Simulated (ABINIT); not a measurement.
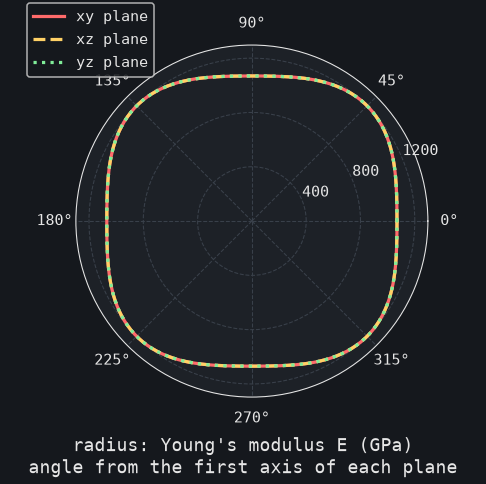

The plot gives the computed Young's modulus as a function of direction in the xy, xz and yz planes.

Method: plane-wave DFT, no spin polarisation; elastic constants in Voigt order on the axes of the given cell (ABINIT 10.8.3). Level: LDA.

For which of these solids was it computed?
A. C, Fd-3m (No. 227), 5.5 Å³/atom
B. AlN, F-43m (No. 216), 10.2 Å³/atom
C. Al₂O₃, R-3c (No. 167), 8.3 Å³/atom

Answer. A, C: E along x, y, z: 1070, 1070, 1070 GPa. The others give: Al₂O₃, E along x, y, z: 430, 430, 454 GPa; AlN, E along x, y, z: 185, 185, 185 GPa.

Timing: 3 timed runs behind this (LDA elastic-constant; inputs of 2 to 10 atoms) took 4.8 to 25 min of wall time each, on 1 to 4 threads or MPI ranks of various Intel Xeon processors. The hosts were shared, so the times are rough.
